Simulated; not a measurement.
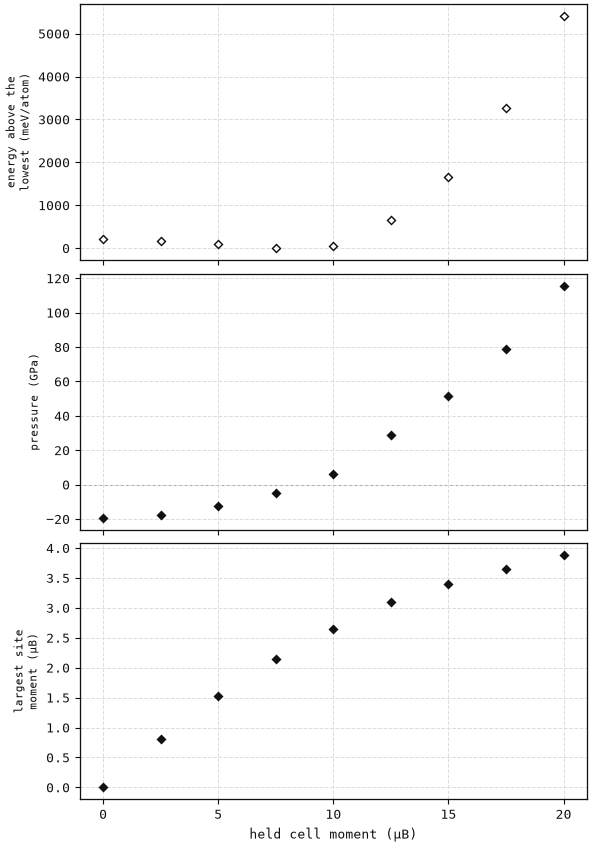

Plotted: energy above the lowest, pressure and largest site moment against held cell moment for Fe₃RhN, space group Pm-3m (No. 221).

Cell as given: a = 3.839 Å, b = 3.839 Å, c = 3.839 Å, α = 90.00°, β = 90.00°, γ = 90.00°; 5 atoms.

Method: fixed-spin-moment curve at fixed atoms: the total collinear moment of the cell is held, energies count from the lowest point of the curve, pressure is positive in compression; plane-wave DFT of a periodic cell. Level: PBE, collinear spin.

cell charge 0 e; exact exchange fraction 0; potentials PAW default; wave cutoff 420 eV; k mesh 10x10x10; occupation rule Gaussian; occupation width 0.1 eV.

Where is the energy above the lowest lowest, and are there other minima?

Answer. The lowest computed point is at held cell moment 7.5 μB (0 meV/atom), in a single well.

What does the pressure do across the range?

Answer. It rises from −19 GPa at held cell moment 0.0 μB to 116 GPa at 20.0 μB, and changes sign near 8.6 μB.

Keep in mind: one run started without moments.

The computed values:

```csv
held cell moment (μB),energy above the lowest (meV/atom),pressure (GPa),largest site moment (μB)
0.0,214,-19,0.000
2.5,173,-17,0.814
5.0,87,-13,1.520
7.5,0,-5,2.150
10.0,43,6,2.650
12.5,664,29,3.090
15.0,1663,52,3.407
17.5,3261,79,3.650
20.0,5416,116,3.884
```

Timing: 9 timed runs behind this (PBE single point; inputs of 5 atoms) took 7.5 to 18 s of wall time each (median 15 s), on one thread of AMD EPYC 7B13 (Zen 3). Launch command: `dft run input.yaml --threads 1 --pin off --max-ram 2560MiB --backend cpu --events-out ev --progress --plain --runs-dir out`. The hosts were shared with other jobs. The program was a development build.
